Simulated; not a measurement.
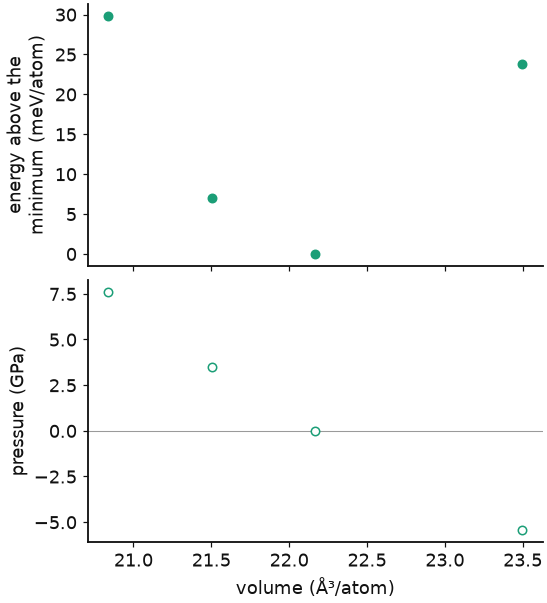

The picture above shows the energy above the minimum and pressure against volume for NbSb₂, space group C2/m (No. 12).

Cell as given: a = 5.424 Å, b = 5.424 Å, c = 8.311 Å, α = 118.16°, β = 118.16°, γ = 38.93°; 6 atoms.

Method: third-order Birch-Murnaghan fit to density functional energies at scaled volumes of the given relaxed cell, shape and atoms relaxed at each volume (as far as symmetry leaves them free); energies count from the fitted minimum; plane waves with PAW datasets, Γ-centred k mesh. Level: PBEsol, no spin polarisation.

- wave cutoff: 420 eV
- k mesh: 10×10×6
- occupations: Gaussian
- smearing width: 0.1 eV

The point at volume 22.833 Å³/atom is left out of the plot. What does the calculation give there?

```tsv
volume (Å³/atom)	energy above the minimum (meV/atom)	pressure (GPa)
22.833	6.3	-2.95
```

Cost: 5 of the runs behind this (inputs of 6 atoms) needed 63 s to 2 min of wall time each (median 70 s), on 2 threads of Intel Xeon 6975P-C (Granite Rapids). The hosts were shared with other jobs. The program was a development build.
